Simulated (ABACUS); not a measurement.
# Electronic-structure run, with input and output: La (part 2 of 2)

Continued. System: La (1 atom in the cell). Method: Kohn-Sham DFT of a periodic cell, r2SCAN, SG15 ONCV 1.2 PBE, no spin polarisation (ABACUS 3.10.1); cutoff 1510.23 eV, 7×7×7 k-mesh, fermi-dirac of 0.05 eV. The structure derives from a Materials Project entry.

Geometry of the input (Å; fractional positions):
```
2.1238  2.1238  2.1238
-2.1238  2.1238  2.1238
-2.1238  -2.1238  2.1238
La 0.0000  0.0000  0.0000
```

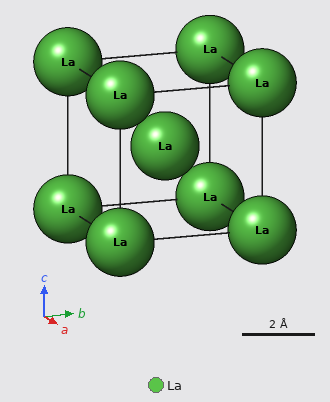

*The input geometry (spheres-only view of the cell 2 times as large as that of the calculation, set on its symmetry axes, seen slightly off an axis).*

## What the program printed, continued
```
 LCAO ALGORITHM --------------- ION=   1  ELEC=   4--------------------------------

 Density error is 0.00297748614335
----------------------------------------------------------
     Energy           Rydberg                 eV
----------------------------------------------------------
 E_KohnSham     -63.8940605192       -869.3232914176
 E_Harris       -63.9182669156       -869.6526363366
 E_Fermi        0.7960099826         10.8302714279
----------------------------------------------------------

 LCAO ALGORITHM --------------- ION=   1  ELEC=   5--------------------------------

 Density error is 0.000676482447926
----------------------------------------------------------
     Energy           Rydberg                 eV
----------------------------------------------------------
 E_KohnSham     -63.8940710193       -869.3234342788
 E_Harris       -63.8906641518       -869.2770814691
 E_Fermi        0.7952969680         10.8205703667
----------------------------------------------------------

 LCAO ALGORITHM --------------- ION=   1  ELEC=   6--------------------------------

 Density error is 8.10493489397e-05
----------------------------------------------------------
     Energy           Rydberg                 eV
----------------------------------------------------------
 E_KohnSham     -63.8940713499       -869.3234387771
 E_Harris       -63.8945679748       -869.3301957058
 E_Fermi        0.7954019501         10.8219987212
----------------------------------------------------------

 LCAO ALGORITHM --------------- ION=   1  ELEC=   7--------------------------------

 Density error is 2.38837657959e-05
----------------------------------------------------------
     Energy           Rydberg                 eV
----------------------------------------------------------
 E_KohnSham     -63.8940713526       -869.3234388141
 E_Harris       -63.8942098255       -869.3253228349
 E_Fermi        0.7953979230         10.8219439300
----------------------------------------------------------

 LCAO ALGORITHM --------------- ION=   1  ELEC=   8--------------------------------

 Density error is 5.55730553156e-06
----------------------------------------------------------
     Energy           Rydberg                 eV
----------------------------------------------------------
 E_KohnSham     -63.8940713531       -869.3234388211
 E_Harris       -63.8940351688       -869.3229465085
 E_Fermi        0.7953941446         10.8218925228
----------------------------------------------------------

 LCAO ALGORITHM --------------- ION=   1  ELEC=   9--------------------------------

 Density error is 6.25035109252e-08
----------------------------------------------------------
     Energy           Rydberg                 eV
----------------------------------------------------------
 E_KohnSham     -63.8940713531       -869.3234388210
 E_KS(sigma->0) -63.8930859998       -869.3100324019
 E_Harris       -63.8940718502       -869.3234455835
 E_band         -4.2524849374        -57.8580258082
 E_one_elec     -8.2530145394        -112.2880234124
 E_Hartree      7.8203449812         106.4012520703
 E_xc           -8.6006121867        -117.0173320275
 E_Ewald        -54.8588189017       -746.3925226132
 E_entropy(-TS) -0.0019707066        -0.0268128382
 E_descf        0.0000000000         0.0000000000
 E_exx          0.0000000000         0.0000000000
 E_Fermi        0.7953948347         10.8219019112
----------------------------------------------------------

 charge density convergence is achieved
 final etot is -869.32343882 eV
 EFERMI = 10.821901911 eV

 STATE ENERGY(eV) AND OCCUPATIONS    NSPIN == 1
 1/20 kpoint (Cartesian) = 0.0000 0.0000 0.0000 (1288 pws)
       1       -23.8088     0.00583090
       2       -6.11830     0.00583090
       3       -6.11830     0.00583090
       4       -6.11830     0.00583090
       5        7.26797     0.00583090
       6        12.4021    1.09672e-16
       7        12.4021    1.09672e-16
       8        12.4021    1.09672e-16
       9        14.4980    6.84522e-35
      10        14.4980    6.84522e-35
      11        15.6556    6.03562e-45
      12        15.6556    6.03562e-45
      13        15.6556    6.03562e-45
      14        16.6002    3.76857e-53
      15        16.6002    3.76857e-53
      16        16.6002    3.76857e-53

 2/20 kpoint (Cartesian) = 0.0000 0.14286 0.14286 (1290 pws)
       1       -23.7737      0.0699708
       2       -6.38582      0.0699708
       3       -6.19511      0.0699708
       4       -6.12238      0.0699708
       5        7.88069      0.0699708
       6        11.9461    1.20281e-11
       7        12.0635    1.14916e-12
       8        12.9611    1.83867e-20
       9        13.8596    2.88345e-28
      10        14.2944    4.82315e-32
      11        15.7706    7.26253e-45
      12        15.9108    4.40187e-46
      13        16.1346    5.00807e-48
      14        16.5334    1.71844e-51
      15        16.5569    1.07553e-51
      16        16.6243    2.79171e-52

 3/20 kpoint (Cartesian) = 0.0000 0.28571 0.28571 (1290 pws)
       1       -23.6935      0.0699708
       2       -6.93872      0.0699708
       3       -6.36166      0.0699708
       4       -6.13181      0.0699708
       5        8.90401      0.0699708
       6        11.1812    5.29018e-05
       7        11.6651    3.32113e-09
       8        14.2261    1.88836e-31
       9        14.2495    1.18238e-31
      10        14.3980    6.07479e-33
      11        16.1352    4.94258e-48
      12        16.1599    3.02025e-48
      13        16.2807    2.69227e-49
      14        16.4604    7.40791e-51
      15        16.5682    8.57452e-52
      16        16.6714    1.08772e-52

 4/20 kpoint (Cartesian) = 0.0000 0.42857 0.42857 (1298 pws)
       1       -23.6279      0.0699708
       2       -7.34434      0.0699708
       3       -6.48980      0.0699708
       4       -6.13964      0.0699708
       5        8.89315      0.0699708
       6        10.7135      0.0627840
       7        13.0315    4.49780e-21
       8        14.7514    5.17082e-36
       9        14.9192    1.80414e-37
      10        15.7453    1.20352e-44
      11        15.7510    1.07427e-44
      12        16.1107    8.07759e-48
      13        16.3987    2.54402e-50
      14        16.5255    2.01454e-51
      15        16.6985    6.33152e-53
      16        16.7524    2.15352e-53

 5/20 kpoint (Cartesian) = -0.14286 0.14286 0.28571 (1296 pws)
       1       -23.7160       0.139942
       2       -6.76266       0.139942
       3       -6.29632       0.139942
       4       -6.18271       0.139942
       5        8.82935       0.139942
       6        11.3165    7.07806e-06
       7        11.4970    1.91631e-07
       8        13.5288    4.30896e-25
       9        14.0956    5.14348e-30
      10        14.7785    6.02219e-36
      11        15.9291    6.09717e-46
      12        16.1994    2.74114e-48
      13        16.3832    6.93710e-50
      14        16.4131    3.81306e-50
      15        16.5903    1.10242e-51
      16        16.6199    6.09901e-52

 6/20 kpoint (Cartesian) = -0.14286 0.28571 0.42857 (1299 pws)
       1       -23.6427       0.279883
       2       -7.15953       0.279883
       3       -6.50572       0.279883
       4       -6.21267       0.279883
       5        9.43699       0.279883
       6        10.8729      0.0741626
       7        11.7190    4.51357e-09
       8        13.9602    1.54144e-28
       9        15.2592    8.04480e-40
      10        15.5036    6.05524e-42
      11        15.9745    4.92006e-46
      12        16.2238    3.36201e-48
      13        16.4036    9.23076e-50
      14        16.5264    7.90966e-51
      15        16.6325    9.48320e-52
      16        16.6679    4.66554e-52

[... levels at 14 further k points ...]

 correction force for each atom along direction 1 is -2.52036e-14
 correction force for each atom along direction 2 is 7.32371e-15
 correction force for each atom along direction 3 is 1.48178e-14
------------------------------------------------------------------------------------------
 TOTAL-FORCE (eV/Angstrom)
------------------------------------------------------------------------------------------
                       La1         0.0000000000         0.0000000000         0.0000000000
------------------------------------------------------------------------------------------

----------------------------------------------------------------
 TOTAL-STRESS (KBAR)
----------------------------------------------------------------
        -1.1705273015         0.0000000000         0.0000000000
         0.0000000000        -1.1705273015        -0.0000000000
         0.0000000000        -0.0000000000        -1.1705273015
----------------------------------------------------------------
 TOTAL-PRESSURE: -1.170527 KBAR

 --------------------------------------------
 !FINAL_ETOT_IS -869.3234388209650660 eV
 --------------------------------------------
```

## Standard output
```
ABACUS v3.10.1

               Atomic-orbital Based Ab-initio Computation at UStc

 dft_functional readin is: MGGA_X_R2SCAN+MGGA_C_R2SCAN
 dft_functional in pseudopot file is: PBE
 Please make sure this is what you need

%%%%%%%%%%%%%%%%%%%%%%%%%%%%%%%%%%%%%%%%%%%%%%%%%%%%%%%%%%%%%%%%%%%%%%%%%%%%%%%%%%%%%%%%%%%%%%%%%%%%%%%%%
 Warning: the number of valence electrons in pseudopotential > 3 for La: [Xe] 5d1 6s2
 Pseudopotentials with additional electrons can yield (more) accurate outcomes, but may be less efficient.
 If you're confident that your chosen pseudopotential is appropriate, you can safely ignore this warning.
%%%%%%%%%%%%%%%%%%%%%%%%%%%%%%%%%%%%%%%%%%%%%%%%%%%%%%%%%%%%%%%%%%%%%%%%%%%%%%%%%%%%%%%%%%%%%%%%%%%%%%%%%

 UNIFORM GRID DIM        : 48 * 48 * 48
 UNIFORM GRID DIM(BIG)   : 12 * 12 * 12
func,idMGGA_X_R2SCAN 497
func,idMGGA_C_R2SCAN 498
 ---------------------------------------------------------
 Self-consistent calculations for electrons
 ---------------------------------------------------------
 SPIN    KPOINTS         PROCESSORS  THREADS     NBASE
 1       20              4           4           26
 ---------------------------------------------------------
 Use Systematically Improvable Atomic bases
 ---------------------------------------------------------
 ELEMENT ORBITALS        NBASE       NATOM       XC
 La      3s2p2d1f-8au    26          1
 ---------------------------------------------------------
 Initial plane wave basis and FFT box
 ---------------------------------------------------------
 -------------------------------------------
 SELF-CONSISTENT :
 -------------------------------------------
 START CHARGE      : atomic
 ITER       ETOT/eV          EDIFF/eV         DRHO         DKIN
 GE1     -8.69153878e+02   0.00000000e+00   7.9746e-02   2.3006e-01
 GE2     -8.69309000e+02  -1.55121715e-01   2.3250e-02   1.6919e-02
 GE3     -8.69321850e+02  -1.28500615e-02   6.5123e-03   1.1939e-02
 GE4     -8.69323291e+02  -1.44133625e-03   2.9775e-03   1.7874e-03
 GE5     -8.69323434e+02  -1.42861194e-04   6.7648e-04   4.0202e-04
 GE6     -8.69323439e+02  -4.49833981e-06   8.1049e-05   1.4581e-04
 GE7     -8.69323439e+02  -3.69416664e-08   2.3884e-05   2.1538e-05
 GE8     -8.69323439e+02  -7.01565386e-09   5.5573e-06   1.9713e-06
 GE9     -8.69323439e+02   1.32250441e-10   6.2504e-08   2.4815e-07
----------------------------------------------------------------
 TOTAL-STRESS (KBAR)
----------------------------------------------------------------
        -1.1705273015         0.0000000000         0.0000000000
         0.0000000000        -1.1705273015        -0.0000000000
         0.0000000000        -0.0000000000        -1.1705273015
----------------------------------------------------------------
 TOTAL-PRESSURE: -1.170527 KBAR
```

## File mulliken.txt
```
 0
CALCULATE THE MULLIkEN ANALYSIS FOR EACH ATOM
 Total charge:	11
Decomposed Mulliken populations
0                             Zeta of La              Spin 1
s                                      0              1.9986
s                                      1              0.7384
s                                      2             -0.0007
SUM OVER M+Zeta                                       2.7362

pz                                     0              1.9986
px                                     0              1.9976
py                                     0              1.9940
SUM OVER M                                            5.9902
pz                                     1              0.0527
px                                     1              0.0232
py                                     1              0.0210
SUM OVER M                                            0.0969
SUM OVER M+Zeta                                       6.0871

dz^2                                   0              0.5120
dxz                                    0              0.2898
dyz                                    0              0.4178
dx^2-y^2                               0              0.5617
dxy                                    0              0.3318
SUM OVER M                                            2.1131
dz^2                                   1              0.0227
dxz                                    1             -0.0033
dyz                                    1             -0.0085
dx^2-y^2                               1              0.0204
dxy                                    1              0.0078
SUM OVER M                                            0.0391
SUM OVER M+Zeta                                       2.1522

fz^3                                   0              0.0026
fxz^2                                  0              0.0024
fyz^2                                  0              0.0021
fzx^2-zy^2                             0              0.0096
fxyz                                   0              0.0012
fx^3-3*xy^2                            0              0.0034
f3yx^2-y^3                             0              0.0033
SUM OVER M                                            0.0245
SUM OVER M+Zeta                                       0.0245

SUM OVER M+Zeta+L                                    11.0000

Total Charge on atom:                 La             11.0000
```
